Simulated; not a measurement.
The structure in question:

```
Pb Se
1.0
     4.32545    0.00514    0.00039
    -0.00497    4.32566    0.00327
    -2.15919   -2.15650   11.96558
Pb Se
2 2
Direct
  0.18386 0.20085 0.38571
  0.79831 0.81402 0.61426
  0.68121 0.69859 0.38079
  0.30051 0.31669 0.61921
```

### What crystal do these data define?

The solid is PbSe. Cell content 2 Pb, 2 Se; Z = 2. Pb bonds to five Se in a distorted square pyramidal arrangement at 2.79 to 3.06 Å. Each Se has five Pb in a distorted square pyramidal arrangement at 2.79 to 3.06 Å. The contacts within bonding distance build PbSe layers parallel to (001).

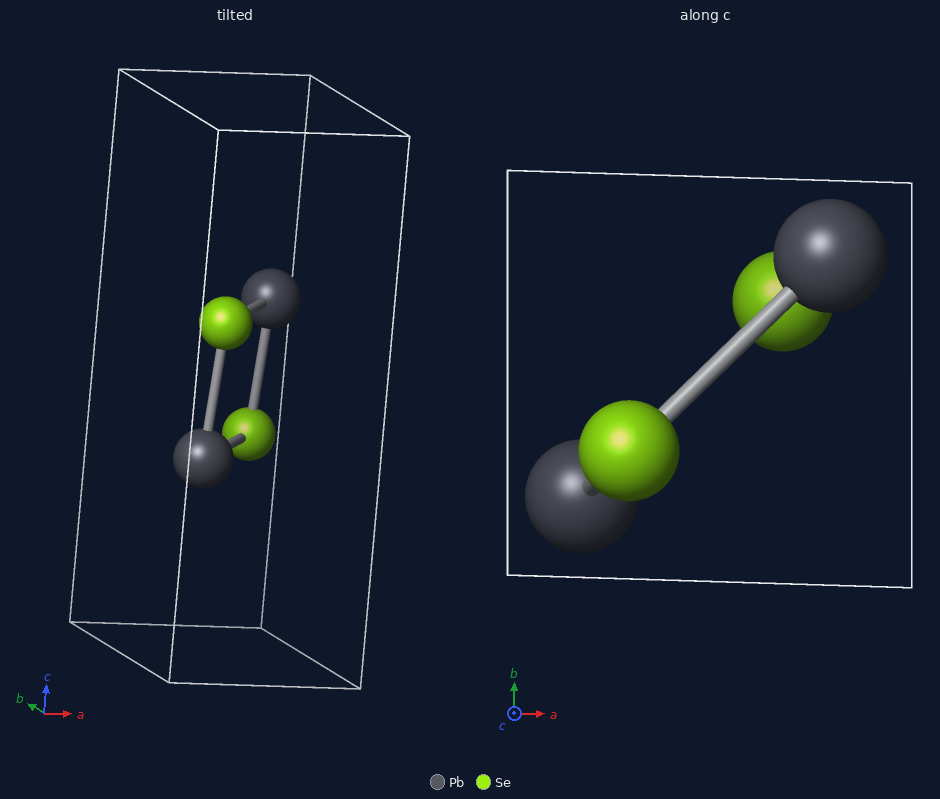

View slightly off an axis and along the c axis, drawn as a ball-and-stick model. One simulation cell is framed, with atoms on its boundary repeated.

The initial geometry was a structure listed in the Materials Project. Earlier steps of the study may have refined or changed the cell and positions. The program was used for an electronic-structure calculation on it.

Run time: the PBEsol single point behind this (4 atoms in its input) took 3.9 min of wall time on 4 threads of Intel Xeon at 2.5 GHz (Skylake/Cascade Lake), with a peak memory of 1.8 GiB. The host was shared, so the time is rough. The program was a development build.
